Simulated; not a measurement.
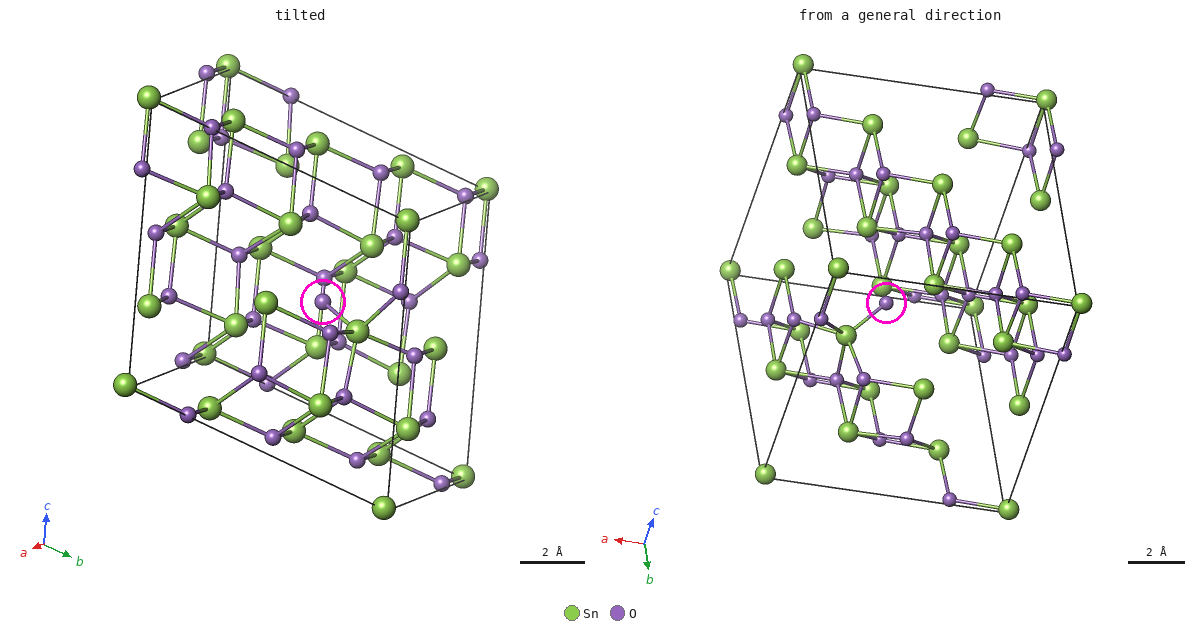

An orthographic ball-and-stick view of the structure, slightly off an axis and from a general direction. The supercell is outlined; an atom on or near a face, edge or corner is repeated at each equivalent position. The host is SnO, in a cell of 32 sites, and the cell carries a charge of -2. A ring marks the defect's site.

Q: Spot the defect.

A: An interstitial oxygen atom. It is bonded to one Sn at about 2.0 Å.

The atoms were relaxed in the host's cell with the program, DFT PBE, scalar-relativistic, plane waves, PAW.

Timing: the PBE relaxation behind this took 4.1 min (wall time) on 4 threads of Intel Xeon at 2.5 GHz (Skylake/Cascade Lake). Shared machine; development build.
